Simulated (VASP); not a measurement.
## Geometry relaxation, with input and output: TiRh (part 2 of 3)

The same run, continued: TiRh (2 atoms in the cell); Kohn-Sham DFT of a periodic cell, LDA, VASP PAW LDA potentials, recommended, no spin polarisation (VASP 6.6.1); cutoff 600 eV, 14×14×12 k-mesh, Gaussian smearing of 0.1 eV. The structure derives from an entry of the Crystallography Open Database.

Geometry of the input (Å; fractional positions):
```
2.8871  0.0000  0.0000
0.0000  2.8871  0.0000
0.0000  0.0000  3.3783
Ti 0.5000  0.5000  0.5000
Rh 0.0000  0.0000  0.0000
```

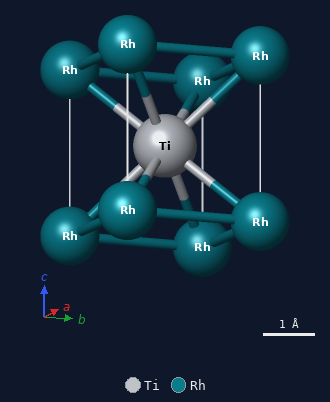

Fig. 1: The starting structure (ball-and-stick view of the cell of the calculation, seen at an oblique angle). An atom can appear more than once, as a periodic image.

**Parts of OUTCAR, continued**
```
  length of vectors
     2.887112173  2.887112173  3.378275996     0.346366868  0.346366868  0.296008971

  position of ions in fractional coordinates (direct lattice)
     0.500000000  0.500000000  0.500000000
     0.000000000  0.000000000  0.000000000

  ion indices of the primitive-cell ions
   primitive index   ion index
                 1           1
                 2           2

----------------------------------------------------------------------------------------

 KPOINTS: regular mesh

Automatic generation of k-mesh.
 Grid dimensions read from file:
 generate k-points for:   14   14   12

 Generating k-lattice:

  Cartesian coordinates                     Fractional coordinates (reciprocal lattice)
     0.024740491  0.000000000  0.000000000     0.071428571  0.000000000  0.000000000
     0.000000000  0.024740491  0.000000000     0.000000000  0.071428571  0.000000000
     0.000000000  0.000000000  0.024667414     0.000000000  0.000000000  0.083333333

  Length of vectors
     0.024740491  0.024740491  0.024667414

  Shift w.r.t. Gamma in fractional coordinates (k-lattice)
     0.000000000  0.000000000  0.000000000

 Subroutine IBZKPT returns following result:
 ===========================================

 Found    252 irreducible k-points:

 Following reciprocal coordinates:
            Coordinates               Weight
  0.000000  0.000000  0.000000      1.000000
  0.071429  0.000000  0.000000      4.000000
  0.142857  0.000000  0.000000      4.000000
  0.214286  0.000000  0.000000      4.000000
  0.285714  0.000000  0.000000      4.000000
  0.357143  0.000000  0.000000      4.000000
  0.428571  0.000000  0.000000      4.000000
  0.500000  0.000000  0.000000      2.000000
  0.071429  0.071429  0.000000      4.000000
  0.142857  0.071429  0.000000      8.000000
  0.214286  0.071429  0.000000      8.000000
  0.285714  0.071429  0.000000      8.000000
  0.357143  0.071429  0.000000      8.000000
  0.428571  0.071429  0.000000      8.000000
  0.500000  0.071429  0.000000      4.000000
  0.142857  0.142857  0.000000      4.000000
  0.214286  0.142857  0.000000      8.000000
  0.285714  0.142857  0.000000      8.000000
  0.357143  0.142857  0.000000      8.000000
  0.428571  0.142857  0.000000      8.000000
  0.500000  0.142857  0.000000      4.000000
  0.214286  0.214286  0.000000      4.000000
  0.285714  0.214286  0.000000      8.000000
  0.357143  0.214286  0.000000      8.000000
 [... further k-points ...]
   k-points           NKPTS =    252   k-points in BZ     NKDIM =    252   number of bands    NBANDS=     17
   number of dos      NEDOS =    301   number of ions     NIONS =      2
   total plane-waves  NPLWV =  16128
   dimension x,y,z NGX =    24 NGY =   24 NGZ =   28
   dimension x,y,z NGXF=    48 NGYF=   48 NGZF=   56
   ions per type =               1   1
   NGX,Y,Z   is equivalent  to a cutoff of  13.82, 13.82, 13.78 a.u.
   NGXF,Y,Z  is equivalent  to a cutoff of  27.64, 27.64, 27.56 a.u.
 SYSTEM =  TiRh
   PREC   = accura    normal or accurate (medium, high low for compatibility)
   ISTART =      0    job   : 0-new  1-cont  2-samecut
   ICHARG =      2    charge: 1-file 2-atom 10-const
   ISPIN  =      1    spin polarized calculation?
   LNONCOLLINEAR =      F non collinear calculations
   LSORBIT =      F    spin-orbit coupling
   LASPH  =      T    aspherical Exc in radial PAW
   ENCUT  =  600.0 eV  44.10 Ry    6.64 a.u.   5.77  5.77  6.75*2*pi/ulx,y,z
   NELM   =    100;   NELMIN=  2; NELMDL= -5     # of ELM steps
   EDIFF  = 0.1E-06   stopping-criterion for ELM
   LREAL  =      F    real-space projection
   EDIFFG = -.5E-02   stopping-criterion for IOM
   NSW    =    100    number of steps for IOM
   IBRION =      2    ionic relax: 0-MD 1-quasi-New 2-CG
   NFREE  =      1    steps in history (QN), initial steepest desc. (CG)
   ISIF   =      3    stress and relaxation
   ISYM   =      2    0-nonsym 1-usesym 2-fastsym
   POTIM  = 0.5000    time-step for ionic-motion
   TEBEG  =    0.0;   TEEND  =   0.0 temperature during run
   PSTRESS=    0.0 pullay stress
   NELECT =      27.0000    total number of electrons
   NUPDOWN=      -1.0000    fix difference up-down
   EMIN   =  10.00;   EMAX   =-10.00  energy-range for DOS
   EFERMI =   0.00;   METHOD = LEGACY
   ISMEAR =     0;   SIGMA  =   0.10  broadening in eV -4-tet -1-fermi 0-gaus
   EFERMI_NEDOS =   21; number of points for ismear=-14 and -15
   IALGO  =     68    algorithm
   IMIX   =      4    mixing-type and parameters
     AMIX     =   0.40;   BMIX     =  1.00
     AMIX_MAG =   1.60;   BMIX_MAG =  1.00
  volume/ion in A,a.u.               =      14.08        95.01
  Fermi-wavevector in a.u.,A,eV,Ry     =   1.614316  3.050615 35.457011  2.606017
  Thomas-Fermi vector in A             =   2.709244
   LORBIT       =      0    0 simple, 1 ext, 2 COOP (PROOUT), +10 PAW based schemes
   GGA     = CA    functional components
   LHFCALC =     F    Hartree Fock is set to
   AEXX    =    0.0000 exact exchange contribution
   IVDW    =     0    specifies the selected vdW correction
   LEPSILON=     F    determine dielectric tensor
   LRPA    =     F    only Hartree local field effects (RPA)
 conjugate gradient relaxation of ions
 non-spin polarized calculation
 RMM-DIIS sequential band-by-band and
 Gauss-broadening in eV      SIGMA  =   0.10
  energy-cutoff  :      600.00
  volume of cell :       28.16
 maximum number of plane-waves:       976
 NGX is ok and might be reduce to    24
   NGX = 11   NGY = 11   NGZ = 13

--------------------------------------- Ionic step        1  -------------------------------------------

 number of electron      27.0000010 magnetization

 Free energy of the ion-electron system (eV)
  ---------------------------------------------------
  ext. energy  EPLUGINS =         0.00000000
  ---------------------------------------------------
  free energy    TOTEN  =       -18.74689458 eV

  energy without entropy =      -18.73186480  energy(sigma->0) =      -18.73937969

------------------------ aborting loop because EDIFF is reached ----------------------------------------

  FORCE on cell =-STRESS in cart. coord.  units (eV):
  Direction    XX          YY          ZZ          XY          YZ          ZX
  --------------------------------------------------------------------------------------
  -------------------------------------------------------------------------------------
  Total        0.1063544      0.1063544     -0.1946856      0.0000000      0.0000000     -0.0000000
  in kB        6.0512302      6.0512302    -11.0769978      0.0000000      0.0000000     -0.0000000
  external PRESSURE =       0.3418209 kB  Pullay stress =       0.0000000 kB

 VOLUME and BASIS-vectors are now :
 -----------------------------------------------------------------------------
  energy-cutoff  :      600.00
  volume of cell :       28.16
      direct lattice vectors                 reciprocal lattice vectors
     2.887112173  0.000000000  0.000000000     0.346366868  0.000000000  0.000000000
     0.000000000  2.887112173  0.000000000     0.000000000  0.346366868  0.000000000
     0.000000000  0.000000000  3.378275996     0.000000000  0.000000000  0.296008971

 POSITION                                       TOTAL-FORCE (eV/Angst)
 -----------------------------------------------------------------------------------
      1.44356      1.44356      1.68914         0.000000      0.000000      0.000000
      0.00000      0.00000      0.00000         0.000000      0.000000      0.000000
 -----------------------------------------------------------------------------------
    total drift:                                0.000000      0.000000     -0.000000

  FREE ENERGIE OF THE ION-ELECTRON SYSTEM (eV)
  ---------------------------------------------------
  free  energy   TOTEN  =       -18.7468945816 eV

  energy  without entropy=      -18.7318648004  energy(sigma->0) =      -18.73937969

--------------------------------------- Ionic step        2  -------------------------------------------

 number of electron      27.0000010 magnetization

------------------------ aborting loop because EDIFF is reached ----------------------------------------

  FORCE on cell =-STRESS in cart. coord.  units (eV):
  Direction    XX          YY          ZZ          XY          YZ          ZX
  --------------------------------------------------------------------------------------
  -------------------------------------------------------------------------------------
  Total        0.0488849      0.0488849     -0.1210037      0.0000000      0.0000000      0.0000000
  in kB        2.7802377      2.7802377     -6.8818594      0.0000000      0.0000000      0.0000000
  external PRESSURE =      -0.4404614 kB  Pullay stress =       0.0000000 kB

 VOLUME and BASIS-vectors are now :
 -----------------------------------------------------------------------------
  energy-cutoff  :      600.00
  volume of cell :       28.17
      direct lattice vectors                 reciprocal lattice vectors
     2.894518798  0.000000000 -0.000000000     0.345480569  0.000000000  0.000000000
     0.000000000  2.894518798  0.000000000     0.000000000  0.345480569  0.000000000
    -0.000000000  0.000000000  3.362411354     0.000000000  0.000000000  0.297405610

 POSITION                                       TOTAL-FORCE (eV/Angst)
 -----------------------------------------------------------------------------------
      1.44726      1.44726      1.68121         0.000000      0.000000      0.000000
      0.00000      0.00000      0.00000        -0.000000      0.000000      0.000000
 -----------------------------------------------------------------------------------
    total drift:                                0.000000      0.000000     -0.000000

  FREE ENERGIE OF THE ION-ELECTRON SYSTEM (eV)
  ---------------------------------------------------
  free  energy   TOTEN  =       -18.7480434996 eV

  energy  without entropy=      -18.7333813543  energy(sigma->0) =      -18.74071243

--------------------------------------- Ionic step        3  -------------------------------------------

 number of electron      27.0000008 magnetization

------------------------ aborting loop because EDIFF is reached ----------------------------------------

  FORCE on cell =-STRESS in cart. coord.  units (eV):
  Direction    XX          YY          ZZ          XY          YZ          ZX
  --------------------------------------------------------------------------------------
  -------------------------------------------------------------------------------------
  Total       -0.0209952     -0.0209952     -0.0284613      0.0000000      0.0000000     -0.0000000
  in kB       -1.1935717     -1.1935717     -1.6180196      0.0000000      0.0000000     -0.0000000
  external PRESSURE =      -1.3350544 kB  Pullay stress =       0.0000000 kB

 VOLUME and BASIS-vectors are now :
 -----------------------------------------------------------------------------
  energy-cutoff  :      600.00
  volume of cell :       28.18
      direct lattice vectors                 reciprocal lattice vectors
     2.902518078  0.000000000 -0.000000000     0.344528431  0.000000000  0.000000000
     0.000000000  2.902518078  0.000000000     0.000000000  0.344528431  0.000000000
    -0.000000000  0.000000000  3.345277276     0.000000000  0.000000000  0.298928883

 POSITION                                       TOTAL-FORCE (eV/Angst)
 -----------------------------------------------------------------------------------
      1.45126      1.45126      1.67264         0.000000      0.000000      0.000000
      0.00000      0.00000      0.00000        -0.000000      0.000000      0.000000
 -----------------------------------------------------------------------------------
    total drift:                                0.000000      0.000000     -0.000000

  FREE ENERGIE OF THE ION-ELECTRON SYSTEM (eV)
  ---------------------------------------------------
  free  energy   TOTEN  =       -18.7485079514 eV

  energy  without entropy=      -18.7342116080  energy(sigma->0) =      -18.74135978

--------------------------------------- Ionic step        4  -------------------------------------------

 number of electron      27.0000008 magnetization

------------------------ aborting loop because EDIFF is reached ----------------------------------------

  FORCE on cell =-STRESS in cart. coord.  units (eV):
  Direction    XX          YY          ZZ          XY          YZ          ZX
  --------------------------------------------------------------------------------------
  -------------------------------------------------------------------------------------
  Total       -0.0218486     -0.0218486     -0.0256559      0.0000000      0.0000000      0.0000000
  in kB       -1.2420713     -1.2420713     -1.4585118      0.0000000      0.0000000      0.0000000
  external PRESSURE =      -1.3142181 kB  Pullay stress =       0.0000000 kB

 VOLUME and BASIS-vectors are now :
 -----------------------------------------------------------------------------
  energy-cutoff  :      600.00
  volume of cell :       28.18
      direct lattice vectors                 reciprocal lattice vectors
     2.902826196  0.000000000 -0.000000000     0.344491862  0.000000000  0.000000000
     0.000000000  2.902826196  0.000000000     0.000000000  0.344491862  0.000000000
    -0.000000000  0.000000000  3.344617301     0.000000000  0.000000000  0.298987869
```

Cost: the LDA cell relaxation behind this (2 atoms in its input) took 4.5 min of wall time on one MPI rank of Intel Xeon 6975P-C (Granite Rapids). Launch command: `mpirun -np 1 vasp_std > vasp.out`. The host was shared, so the time is rough.
